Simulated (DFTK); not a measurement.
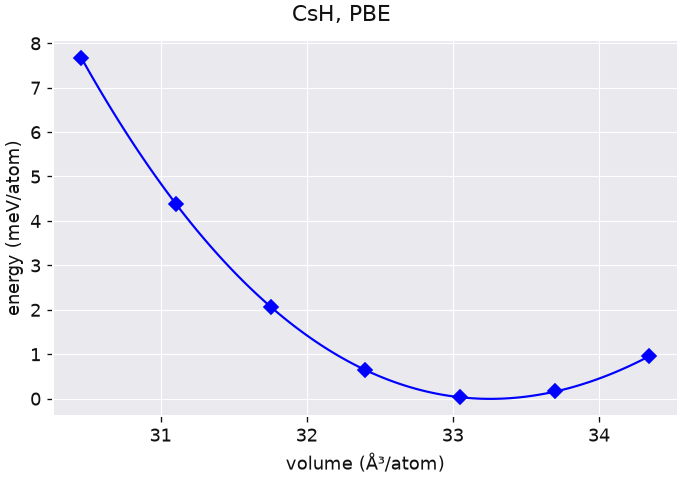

The figure shows the energy against volume for CsH, space group Fm-3m (No. 225).

Structure:
```
CELL_PARAMETERS angstrom
0.00000 3.18800 3.18800
3.18800 0.00000 3.18800
3.18800 3.18800 0.00000
ATOMIC_POSITIONS crystal
Cs 0.00000 0.00000 0.00000
H 0.50000 0.50000 0.50000
```

How it was computed, with DFTK 0.8.2: plane-wave DFT, no spin polarisation; energies at scaled volumes of the given cell, shape and fractions fixed, counted from the fit's minimum, third-order Birch-Murnaghan fit. Level: PBE.

k mesh 7×7×7; occupations Fermi–Dirac; smearing width 0.05 eV; potentials dojo.nc.sr.pbe.v0_4_1.standard; wave cutoff 979.6 eV.

From this curve and the settings, what does the calculation give for the pressure at the same points?

The pressure falls from 0.93 GPa at volume 30.46 Å³/atom to −0.28 GPa at 34.34 Å³/atom, and changes sign near 33.24 Å³/atom.

```tsv
volume (Å³/atom)	pressure (GPa)
30.46	0.93
31.10	0.68
31.75	0.45
32.40	0.24
33.05	0.05
33.70	-0.12
34.34	-0.28
```

Run time: the PBE equation of state behind this (2 atoms in its input) took 11 min of wall time on one thread of Intel Xeon Platinum 8375C (Ice Lake). Launch command: `julia --threads=1 run.jl`. The host was shared with other jobs, which can slow a run.
